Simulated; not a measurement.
```xyz
8
Lattice="3.6260 0.0000 0.0000 0.0000 0.0000 -3.6260 0.0000 3.6260 0.0000" Properties=species:S:1:pos:R:3 pbc="T T T"
N     0.9065    0.9065   -2.7195
N     2.7195    2.7195   -2.7195
N     2.7195    0.9065   -0.9065
N     0.9065    2.7195   -0.9065
B     1.8130    0.0000   -1.8130
B     0.0000    1.8130   -1.8130
B     0.0000    0.0000    0.0000
B     1.8130    1.8130    0.0000
```

Space group F-43m; a cell that goes back to a database of computed crystals (as listed there, or changed since), not necessarily the ambient phase.

The calculation used an electronic-structure code, Kohn-Sham DFT of a periodic cell, PBE, built-in PAW.

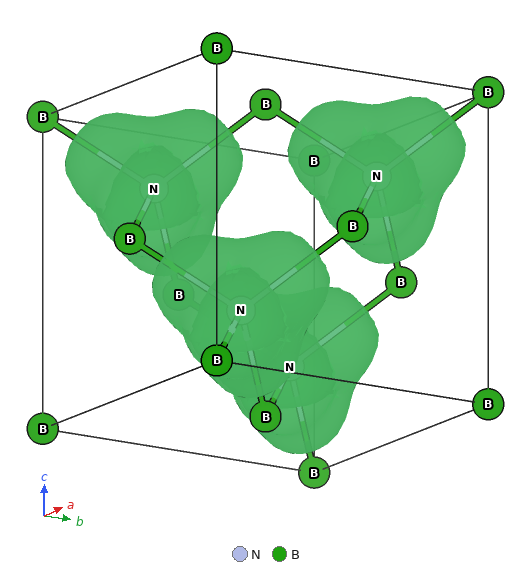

BN. Isosurface of the electron localisation function at 0.7 (green), seen at an oblique angle. Only the valence region is drawn (cores and ρ < 0.01 e/Å³ removed). Sticks mark near contacts.

Q: Where are the electrons localised?

A: At this value the surface marks out four regions on N in which the atom's valence shell and bonds are merged, counted in one cell of 8 atoms. Regions shared between cells count once. Along the contacts the grid gives the following. B–N (1.57 Å): the ELF peaks at about 0.95 between the atoms; a shared but strongly polarised pair.

Q: Does the calculation give a band gap?

A: It is gapped, with a Kohn–Sham gap of 4.5 eV on the k-point mesh (the band edges may lie off the mesh, which would make the gap smaller).

Cost: the PBE single point behind this (2 atoms in its input) took 1.2 s on 2 threads of Intel Xeon at 2.7 GHz, with a peak memory of 0.29 GiB. Command: `dft run input.yaml --threads 2 --pin off --max-ram 5632MiB --backend cpu --events-out ev --progress --plain --runs-dir out`. The host was shared, and the program was a development build.
